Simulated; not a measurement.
## Geometry relaxation of TiSi (part 1 of 3)

TiSi (slab, 24 atoms in the cell), computed with DFT PBE, scalar-relativistic, plane waves, PAW, no spin polarisation.

The structure derives from an entry of the Crystallography Open Database. It belongs to a series of runs on one base structure; here: (0 0 1) slab, atoms relaxed.

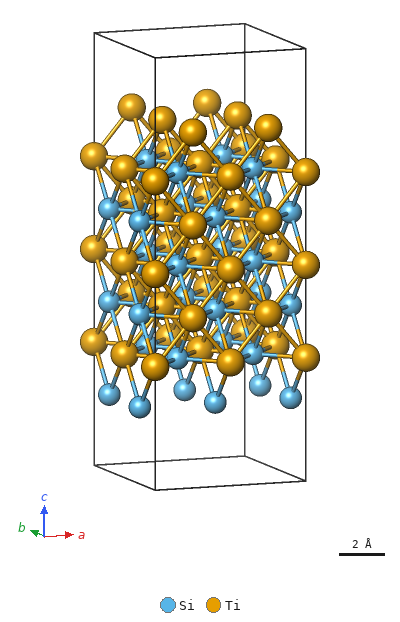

*The starting structure (ball-and-stick view of the 2 × 1 repeat of the cell, with the vacuum cut short, seen slightly off an axis). An atom can appear more than once, as a periodic image.*

The input:
```yaml
crystal:
  lattice:
    - [3.6296694886, 0.0, 0.0]
    - [0.0, 7.6277289332, 0.0]
    - [0.0, 0.0, 27.6711557197]
  atoms:
    - { symbol: Si, position: [0.0, 0.250001488, 0.2710403597] }
    - { symbol: Si, position: [0.0, 0.749998512, 0.2710403597] }
    - { symbol: Ti, position: [0.0, 0.5, 0.3473600861] }
    - { symbol: Ti, position: [0.0, 0.0, 0.3473601036] }
    - { symbol: Si, position: [0.5, 0.7499986309, 0.347360199] }
    - { symbol: Si, position: [0.5, 0.2500013691, 0.347360199] }
    - { symbol: Ti, position: [0.5, 0.5, 0.4236802597] }
    - { symbol: Ti, position: [0.5, 0.0, 0.4236799618] }
    - { symbol: Si, position: [0.0, 0.250001488, 0.42368005] }
    - { symbol: Si, position: [0.0, 0.749998512, 0.42368005] }
    - { symbol: Ti, position: [0.0, 0.5, 0.4999997764] }
    - { symbol: Ti, position: [0.0, 0.0, 0.499999794] }
    - { symbol: Si, position: [0.5, 0.7499986309, 0.4999998893] }
    - { symbol: Si, position: [0.5, 0.2500013691, 0.4999998893] }
    - { symbol: Ti, position: [0.5, 0.5, 0.57631995] }
    - { symbol: Ti, position: [0.5, 0.0, 0.5763196521] }
    - { symbol: Si, position: [0.0, 0.250001488, 0.5763197403] }
    - { symbol: Si, position: [0.0, 0.749998512, 0.5763197403] }
    - { symbol: Ti, position: [0.0, 0.5, 0.6526394667] }
    - { symbol: Ti, position: [0.0, 0.0, 0.6526394843] }
    - { symbol: Si, position: [0.5, 0.7499986309, 0.6526395797] }
    - { symbol: Si, position: [0.5, 0.2500013691, 0.6526395797] }
    - { symbol: Ti, position: [0.5, 0.5, 0.7289596403] }
    - { symbol: Ti, position: [0.5, 0.0, 0.7289593425] }
basis:
  ecutwfc: 420
kpoints:
  mp_grid: { grid: [10, 5, 1] }
hamiltonian:
  xc: pbe
scf:
  occupations: { method: gaussian, width: 0.1 }
output:
  forces: true
  eigenvalues: true
  write_density: true
  write_potential: true
  elf: true
  volumetric_format: npy
relax:
  adjacent_minimum: "off"
  f_tol: 0.02
  max_steps: 60
efield:
  axis: 3
  dipole_correction: true
  ramp_width: 0.04
```

Launched with:
```bash
dft run input.yaml --threads 2 --pin off --max-ram 5120MiB --backend cpu --events-out ev --progress --plain --runs-dir out
```

Output:
```
Warning: the atoms were moved onto the symmetric positions of the space group found under crystal.symmetry.tolerance 1.0e-5 (fractional; no operation is sought that the atoms, as they stand in a round, miss by more than twice it, and no atom is moved by as much as it), and the run uses the moved positions. Before a round's move an operation carried an atom to 2.27e-5 Å from where it should land, the largest such distance. Atom 0 (counting from 0) moved farthest, by 1.14e-5 Å; the longest move in fractions of the cell, of whichever atom, is 0.14 of the tolerance, in 1 round. To run the atoms as typed, lower crystal.symmetry.tolerance until the operations that they miss are no longer found, or set crystal.symmetry.detect: false (a key that needs symmetry detection or time reversal refuses this as the deck is read). The positions used, in the order of the run's atom list: position: [0.0, 0.24999999999999997, 0.2710403597]; position: [0.0, 0.75, 0.2710403597]; position: [0.0, 0.5, 0.34736009485]; position: [0.0, 0.0, 0.34736009485]; position: [0.5, 0.75, 0.347360199]; position: [0.5, 0.25, 0.347360199]; position: [0.5, 0.5, 0.42368011075]; position: [0.5, 0.0, 0.42368011075]; position: [0.0, 0.24999999999999997, 0.42368005]; position: [0.0, 0.75, 0.42368005]; position: [0.0, 0.5, 0.4999997852]; position: [0.0, 0.0, 0.4999997852]; position: [0.5, 0.75, 0.4999998893]; position: [0.5, 0.25, 0.4999998893]; position: [0.5, 0.5, 0.57631980105]; position: [0.5, 0.0, 0.57631980105]; position: [0.0, 0.24999999999999997, 0.5763197403]; position: [0.0, 0.75, 0.5763197403]; position: [0.0, 0.5, 0.6526394755]; position: [0.0, 0.0, 0.6526394755]; position: [0.5, 0.75, 0.6526395797]; position: [0.5, 0.25, 0.6526395797]; position: [0.5, 0.5, 0.7289594914]; position: [0.5, 0.0, 0.7289594914];
Engine: dft, aarch64-unknown-linux-gnu
Pseudopotentials: kind: paw
Pseudopotential: Si, paw, valence charge 4, recommended cutoff 420 eV (normal), Si.paw
Pseudopotential: Ti, paw, valence charge 12, recommended cutoff 420 eV (normal), Ti.paw
Functional definition: PBE
  parameter kappa = 0.804
  parameter beta = 0.06672455060314922
  exchange = pbe_x(kappa = kappa, mu = beta*pi^2/3)
  correlation = pbe_c(beta = beta)
Crystal: 24 atoms, lattice volume = 766.107 Å³
Basis set: ecut = 420 eV, 14901 PW (Γ), exchange–correlation on 50×108×384 points (8 copies of the dense FFT grid, shifted against one another)
Bands: 120, of which v1, the nominal top of the filled ones, is band 96 counted from 1 (95 counted from 0)
Symmetry: 8 space group operations
Space group: Pmm2 (ITA 25), of the structure as read, at distance tolerance 9.2e-5 Å
k-points: 18 of 50
Non-local potential: Si, projectors of the file, l = 0: 2, l = 1: 2, l = 2: 2
Non-local potential: Ti, projectors of the file, l = 0: 3, l = 1: 2, l = 2: 3, l = 3: 1
PAW form: soft (Blöchl's): semilocal exchange-correlation on the pseudo side does not see the compensation charge
PAW one-centre angular grid: Si, 110 points (default); XC on 64 Gauss nodes
PAW one-centre angular grid: Ti, 590 points (default); XC on 64 Gauss nodes
Initial density: superposition of atomic densities (neutral atoms: chi_scale 0, normalization atom), corrected by the library's trained network
Initial wavefunctions: pseudopotential atomic-orbital guess
Functional: x = pbe(κ = 0.804, μ = 0.2195149727645171), c = pbe(β = 0.06672455060314922)
SCF iter   1: F=—  HF=-37628.071142 eV  |F-HF|=—  |Δ(HF+E_count)|=         —  Δρ=1.74e-2  dr2=5.03e1  ethr=1.77e-3  p=0.309 e·Å  D=7.30e-2 V/Å  ΔV_dip=-2.02 eV  dr2_dipole=4.02e1  V_vac-E_F(+/−)=2.96/4.98 eV  ⟨swp⟩=9.4  Hψ=10664  notcnv=0
efield: sawtooth ramp at fractional position 0.9800 (placed from the atoms, in the widest stretch of the axis that holds none; the zero of the levels goes with the place), width 0.0400; the density the first Hamiltonian is built on has a dipole p = 0.309 e·Å; the dipole correction subtracts the counter field D = 7.30e-2 V/Å, which shifts the + side's vacuum level by -2.02 eV against the − side's; the planar-averaged density in the ramp window peaks in size at 5.2e-5 e/Å³
preconditioner: auto → LDOS  [metal: Δε(μ)=0.012 eV  Ē_g=4.536 eV  σ=0.100 eV  W_gap=0.06  n_scr=136 (ndim 8)  ℏωp=13.1 eV  f_vac=0.423  D(μ)=22.03/eV (n_scr^D=154)  β→1.0]
SCF iter   2: F=—  HF=-37627.733075 eV  |F-HF|=—  |Δ(HF+E_count)|=   3.38e-1  Δρ=4.78e-3  dr2=2.42e0  ethr=1.77e-3  p=0.198 e·Å  D=4.69e-2 V/Å  ΔV_dip=-1.30 eV  dr2_dipole=1.12e0  V_vac-E_F(+/−)=3.25/4.55 eV  ⟨swp⟩=1.9  Hψ=2560  notcnv=0  defer=59
SCF iter   3: F=—  HF=-37627.724991 eV  |F-HF|=—  |Δ(HF+E_count)|=   8.08e-3  Δρ=1.06e-3  dr2=5.11e-2  ethr=1.26e-3  p=0.207 e·Å  D=4.88e-2 V/Å  ΔV_dip=-1.35 eV  dr2_dipole=4.28e-2  V_vac-E_F(+/−)=3.23/4.58 eV  ⟨swp⟩=1.8  Hψ=2041  notcnv=0  defer=125
SCF iter   4: F=—  HF=-37627.723179 eV  |F-HF|=—  |Δ(HF+E_count)|=   1.81e-3  Δρ=3.30e-4  dr2=2.76e-3  ethr=2.66e-5  p=0.200 e·Å  D=4.73e-2 V/Å  ΔV_dip=-1.31 eV  dr2_dipole=1.61e-3  V_vac-E_F(+/−)=3.25/4.56 eV  ⟨swp⟩=2.1  Hψ=2782  notcnv=0  defer=147
SCF iter   5: F=—  HF=-37627.723153 eV  |F-HF|=—  |Δ(HF+E_count)|=   2.60e-5  Δρ=1.82e-4  dr2=1.51e-3  ethr=1.44e-6  p=0.198 e·Å  D=4.67e-2 V/Å  ΔV_dip=-1.29 eV  dr2_dipole=6.23e-4  V_vac-E_F(+/−)=3.26/4.55 eV  ⟨swp⟩=2.4  Hψ=2758  notcnv=0  defer=60
SCF iter   6: F=—  HF=-37627.723153 eV  |F-HF|=—  |Δ(HF+E_count)|=   9.38e-7  Δρ=7.75e-5  dr2=4.67e-4  ethr=7.89e-7  p=0.197 e·Å  D=4.65e-2 V/Å  ΔV_dip=-1.29 eV  dr2_dipole=1.92e-4  V_vac-E_F(+/−)=3.26/4.55 eV  ⟨swp⟩=1.0  Hψ=1969  notcnv=0  defer=60
SCF iter   7: F=-37627.723162 eV  HF=-37627.723163 eV  |F-HF|=1.23e-6  |Δ(HF+E_count)|=   9.53e-6  Δρ=1.72e-5  dr2=6.40e-6  ethr=5.21e-9  p=0.196 e·Å  D=4.63e-2 V/Å  ΔV_dip=-1.28 eV  dr2_dipole=2.61e-7  V_vac-E_F(+/−)=3.27/4.55 eV  ⟨swp⟩=26.1  Hψ=24085  notcnv=0
SCF 1 converged in 7 iterations: F = -37627.723162 eV  dr2 = 6.40e-6
  greatest PAW one-centre occupation: 0.999 electrons in one spin orbital (limit 2), on the Ti atom at site 3 (counted from 0), in its partial waves of l = 0
relax step   1: F+E_penalty+E_count = -37627.72316177 eV  Δ(F+E_penalty+E_count) = +0.000e0 eV  max|allowed force component| = 1.949e0 eV/Å  Δτ_max = 0.0000 Å  (7 SCF iters, dr2 threshold 1.00e-5 eV, accepted)
Initial density: handed on by an earlier stage of this run
Initial wavefunctions: those handed on with the density
SCF iter   1: F=—  HF=-37629.270082 eV  |F-HF|=—  |Δ(HF+E_count)|=         —  Δρ=1.15e-2  dr2=7.54e0  ethr=3.10e-3  p=0.196 e·Å  D=4.63e-2 V/Å  ΔV_dip=-1.28 eV  dr2_dipole=1.41e0  V_vac-E_F(+/−)=3.34/4.63 eV  ⟨swp⟩=3.8  Hψ=4404  notcnv=0  defer=149
efield: sawtooth ramp at fractional position 0.9800 (handed on by an earlier solve), width 0.0400; the density the first Hamiltonian is built on has a dipole p = 0.196 e·Å; the dipole correction subtracts the counter field D = 4.63e-2 V/Å, which shifts the + side's vacuum level by -1.28 eV against the − side's; the planar-averaged density in the ramp window peaks in size at 2.5e-6 e/Å³
preconditioner: auto → LDOS  [metal: Δε(μ)=0.015 eV  Ē_g=4.640 eV  σ=0.100 eV  W_gap=0.09  n_scr=136 (ndim 8)  ℏωp=13.1 eV  f_vac=0.435  D(μ)=20.38/eV (n_scr^D=136)  β→1.0]
SCF iter   2: F=—  HF=-37629.069155 eV  |F-HF|=—  |Δ(HF+E_count)|=   2.01e-1  Δρ=6.77e-3  dr2=2.63e0  ethr=3.10e-3  p=0.235 e·Å  D=5.54e-2 V/Å  ΔV_dip=-1.53 eV  dr2_dipole=1.20e0  V_vac-E_F(+/−)=3.04/4.58 eV  ⟨swp⟩=2.2  Hψ=3264  notcnv=0  defer=214
SCF iter   3: F=—  HF=-37628.933525 eV  |F-HF|=—  |Δ(HF+E_count)|=   1.36e-1  Δρ=2.02e-3  dr2=2.39e-1  ethr=1.37e-3  p=0.232 e·Å  D=5.48e-2 V/Å  ΔV_dip=-1.52 eV  dr2_dipole=8.23e-2  V_vac-E_F(+/−)=3.18/4.70 eV  ⟨swp⟩=2.3  Hψ=2961  notcnv=0  defer=215
SCF iter   4: F=—  HF=-37628.918902 eV  |F-HF|=—  |Δ(HF+E_count)|=   1.46e-2  Δρ=4.59e-4  dr2=8.02e-3  ethr=1.24e-4  p=0.229 e·Å  D=5.40e-2 V/Å  ΔV_dip=-1.49 eV  dr2_dipole=1.96e-3  V_vac-E_F(+/−)=3.16/4.65 eV  ⟨swp⟩=2.3  Hψ=2989  notcnv=0  defer=218
SCF iter   5: F=—  HF=-37628.918542 eV  |F-HF|=—  |Δ(HF+E_count)|=   3.60e-4  Δρ=1.41e-4  dr2=5.28e-4  ethr=4.18e-6  p=0.230 e·Å  D=5.44e-2 V/Å  ΔV_dip=-1.50 eV  dr2_dipole=1.79e-4  V_vac-E_F(+/−)=3.15/4.65 eV  ⟨swp⟩=2.1  Hψ=2903  notcnv=0  defer=214
SCF iter   6: F=-37628.918541 eV  HF=-37628.918570 eV  |F-HF|=2.97e-5  |Δ(HF+E_count)|=   2.80e-5  Δρ=4.60e-5  dr2=5.38e-5  ethr=5.21e-8  p=0.230 e·Å  D=5.43e-2 V/Å  ΔV_dip=-1.50 eV  dr2_dipole=1.52e-5  V_vac-E_F(+/−)=3.15/4.65 eV  ⟨swp⟩=26.2  Hψ=26809  notcnv=0
SCF 2 converged in 6 iterations: F = -37628.918541 eV  dr2 = 5.38e-5
[... from here on the iterations of each SCF are left out, up to the last one ...]
  Residual-converged pass: ⟨swp⟩=1.1  Hψ=2233  notcnv=0  max |occ|·‖R‖ = 7.0e-9 eV (tolerance 1.0e-8 eV)  dr2=5.38e-5  dr2_onsite=3.72e-7  max |Δocc| = 1.3e-10
relax step   2: F+E_penalty+E_count = -37628.91854058 eV  Δ(F+E_penalty+E_count) = -1.195e0 eV  max|allowed force component| = 1.419e0 eV/Å  Δτ_max = 0.1901 Å  (6 SCF iters, dr2 threshold 1.00e-4 eV, accepted)
efield: sawtooth ramp at fractional position 0.9800 (handed on by an earlier solve), width 0.0400; the density the first Hamiltonian is built on has a dipole p = 0.230 e·Å; the dipole correction subtracts the counter field D = 5.43e-2 V/Å, which shifts the + side's vacuum level by -1.50 eV against the − side's; the planar-averaged density in the ramp window peaks in size at 3.0e-6 e/Å³
preconditioner: auto → LDOS  [metal: Δε(μ)=0.013 eV  Ē_g=4.731 eV  σ=0.100 eV  W_gap=0.07  n_scr=136 (ndim 8)  ℏωp=13.1 eV  f_vac=0.445  D(μ)=18.42/eV (n_scr^D=124)  β→1.0]
SCF 3 converged in 6 iterations: F = -37629.338370 eV  dr2 = 5.86e-5
  Residual-converged pass: ⟨swp⟩=1.1  Hψ=2233  notcnv=0  max |occ|·‖R‖ = 7.0e-9 eV (tolerance 1.0e-8 eV)  dr2=5.86e-5  dr2_onsite=1.07e-6  max |Δocc| = 1.3e-10
relax step   3: F+E_penalty+E_count = -37629.33836959 eV  Δ(F+E_penalty+E_count) = -4.198e-1 eV  max|allowed force component| = 4.631e-1 eV/Å  Δτ_max = 0.1949 Å  (6 SCF iters, dr2 threshold 1.00e-4 eV, accepted)
efield: sawtooth ramp at fractional position 0.9800 (handed on by an earlier solve), width 0.0400; the density the first Hamiltonian is built on has a dipole p = 0.264 e·Å; the dipole correction subtracts the counter field D = 6.24e-2 V/Å, which shifts the + side's vacuum level by -1.73 eV against the − side's; the planar-averaged density in the ramp window peaks in size at 4.7e-6 e/Å³
eigensolver tolerance schedule calibrated: the retry pair's looser diagonalisation under-reported the residual by θ = 0.14 (0.13/decade); ethr = c·dr2/N_el runs at the constant in force after the calibration composes with the one it found (an armed cap, an earlier calibration), c = 5.7e-2
preconditioner: auto → LDOS  [metal: Δε(μ)=0.002 eV  Ē_g=4.698 eV  σ=0.100 eV  W_gap=0.01  n_scr=136 (ndim 8)  ℏωp=13.1 eV  f_vac=0.446  D(μ)=19.07/eV (n_scr^D=132)  β→1.0]
SCF 4 converged in 6 iterations: F = -37629.322418 eV  dr2 = 1.26e-5
relax step   4: F+E_penalty+E_count = -37629.32241778 eV  Δ(F+E_penalty+E_count) = +1.595e-2 eV  max|allowed force component| = 7.064e-1 eV/Å  Δτ_max = 0.0817 Å  (6 SCF iters, dr2 threshold 2.28e-5 eV, rejected (line search))
efield: sawtooth ramp at fractional position 0.9800 (handed on by an earlier solve), width 0.0400; the density the first Hamiltonian is built on has a dipole p = 0.276 e·Å; the dipole correction subtracts the counter field D = 6.52e-2 V/Å, which shifts the + side's vacuum level by -1.80 eV against the − side's; the planar-averaged density in the ramp window peaks in size at 2.6e-6 e/Å³
preconditioner: auto → LDOS  [metal: Δε(μ)=0.022 eV  Ē_g=4.703 eV  σ=0.100 eV  W_gap=0.12  n_scr=136 (ndim 8)  ℏωp=13.1 eV  f_vac=0.446  D(μ)=17.97/eV (n_scr^D=120)  β→1.0]
SCF 5 converged in 9 iterations: F = -37629.401944 eV  dr2 = 5.19e-8
relax step   5: F+E_penalty+E_count = -37629.40194384 eV  Δ(F+E_penalty+E_count) = -6.357e-2 eV  max|allowed force component| = 8.784e-2 eV/Å  Δτ_max = 0.0397 Å  (9 SCF iters, accepted)
efield: sawtooth ramp at fractional position 0.9800 (handed on by an earlier solve), width 0.0400; the density the first Hamiltonian is built on has a dipole p = 0.266 e·Å; the dipole correction subtracts the counter field D = 6.29e-2 V/Å, which shifts the + side's vacuum level by -1.74 eV against the − side's; the planar-averaged density in the ramp window peaks in size at 1.8e-6 e/Å³
preconditioner: auto → LDOS  [metal: Δε(μ)=0.008 eV  Ē_g=4.753 eV  σ=0.100 eV  W_gap=0.04  n_scr=136 (ndim 8)  ℏωp=13.1 eV  f_vac=0.450  D(μ)=16.68/eV (n_scr^D=102)  β→1.0]
SCF 6 converged in 9 iterations: F = -37629.417039 eV  dr2 = 1.22e-7
relax step   6: F+E_penalty+E_count = -37629.41703934 eV  Δ(F+E_penalty+E_count) = -1.510e-2 eV  max|allowed force component| = 2.649e-2 eV/Å  Δτ_max = 0.0553 Å  (9 SCF iters, dr2 threshold 4.82e-7 eV, accepted)
SCF iter   1: F=—  HF=-37629.417665 eV  |F-HF|=—  |Δ(HF+E_count)|=         —  Δρ=4.16e-4  dr2=1.78e-2  ethr=1.49e-4  p=0.269 e·Å  D=6.36e-2 V/Å  ΔV_dip=-1.76 eV  dr2_dipole=8.10e-3  V_vac-E_F(+/−)=3.05/4.81 eV  ⟨swp⟩=1.0  Hψ=2628  notcnv=0
efield: sawtooth ramp at fractional position 0.9800 (handed on by an earlier solve), width 0.0400; the density the first Hamiltonian is built on has a dipole p = 0.269 e·Å; the dipole correction subtracts the counter field D = 6.36e-2 V/Å, which shifts the + side's vacuum level by -1.76 eV against the − side's; the planar-averaged density in the ramp window peaks in size at 1.7e-6 e/Å³
preconditioner: auto → LDOS  [metal: Δε(μ)=0.018 eV  Ē_g=4.726 eV  σ=0.100 eV  W_gap=0.10  n_scr=136 (ndim 8)  ℏωp=13.1 eV  f_vac=0.449  D(μ)=17.52/eV (n_scr^D=110)  β→1.0]
SCF iter   2: F=—  HF=-37629.417606 eV  |F-HF|=—  |Δ(HF+E_count)|=   5.93e-5  Δρ=2.10e-4  dr2=2.25e-3  ethr=9.27e-6  p=0.270 e·Å  D=6.37e-2 V/Å  ΔV_dip=-1.76 eV  dr2_dipole=1.69e-4  V_vac-E_F(+/−)=3.05/4.82 eV  ⟨swp⟩=1.1  Hψ=2485  notcnv=0
SCF iter   3: F=—  HF=-37629.417555 eV  |F-HF|=—  |Δ(HF+E_count)|=   5.11e-5  Δρ=8.41e-5  dr2=3.58e-4  ethr=1.17e-6  p=0.268 e·Å  D=6.33e-2 V/Å  ΔV_dip=-1.75 eV  dr2_dipole=2.64e-6  V_vac-E_F(+/−)=3.05/4.80 eV  ⟨swp⟩=2.4  Hψ=2616  notcnv=0
SCF iter   4: F=—  HF=-37629.417539 eV  |F-HF|=—  |Δ(HF+E_count)|=   1.62e-5  Δρ=1.59e-5  dr2=9.95e-6  ethr=1.86e-7  p=0.269 e·Å  D=6.35e-2 V/Å  ΔV_dip=-1.76 eV  dr2_dipole=5.63e-6  V_vac-E_F(+/−)=3.05/4.81 eV  ⟨swp⟩=3.0  Hψ=2992  notcnv=0
SCF iter   5: F=—  HF=-37629.417452 eV  |F-HF|=—  |Δ(HF+E_count)|=   8.64e-5  Δρ=6.09e-6  dr2=8.49e-7  ethr=5.18e-9  p=0.269 e·Å  D=6.35e-2 V/Å  ΔV_dip=-1.76 eV  dr2_dipole=8.73e-8  V_vac-E_F(+/−)=3.05/4.81 eV  ⟨swp⟩=2.8  Hψ=3172  notcnv=0
SCF iter   6: F=—  HF=-37629.417453 eV  |F-HF|=—  |Δ(HF+E_count)|=   6.41e-7  Δρ=2.90e-6  dr2=2.80e-7  ethr=5.21e-11  p=0.269 e·Å  D=6.35e-2 V/Å  ΔV_dip=-1.76 eV  dr2_dipole=1.26e-8  V_vac-E_F(+/−)=3.05/4.81 eV  ⟨swp⟩=18.8  Hψ=18299  notcnv=0
SCF iter   7: F=-37629.417453 eV  HF=-37629.417453 eV  |F-HF|=1.09e-8  |Δ(HF+E_count)|=   5.85e-8  Δρ=8.18e-7  dr2=1.46e-8  ethr=5.21e-11  p=0.269 e·Å  D=6.35e-2 V/Å  ΔV_dip=-1.76 eV  dr2_dipole=1.64e-10  V_vac-E_F(+/−)=3.05/4.81 eV  ⟨swp⟩=11.3  Hψ=14284  notcnv=0
SCF 7 converged in 7 iterations: F = -37629.417453 eV  dr2 = 1.46e-8
relax step   7: F+E_penalty+E_count = -37629.41745303 eV  Δ(F+E_penalty+E_count) = -4.137e-4 eV  max|allowed force component| = 8.330e-3 eV/Å  Δτ_max = 0.0060 Å  (7 SCF iters, accepted)
```

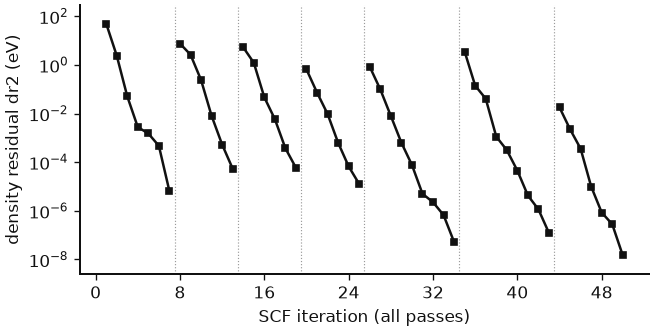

*Convergence of the self-consistent field: density residual dr2 against the SCF iteration. The dotted lines part the SCF passes of the relaxation: geometry steps, rejected trials and re-solves on a re-selected basis.*

The 7 passes take 6 to 9 iterations each, 50 in all.

Run time: the PBE relaxation behind this (24 atoms in its input) took 15 min of wall time on 2 threads of Arm Neoverse V2, with a peak memory of 2.1 GiB. The host was shared, so the time is rough. The program was a development build.
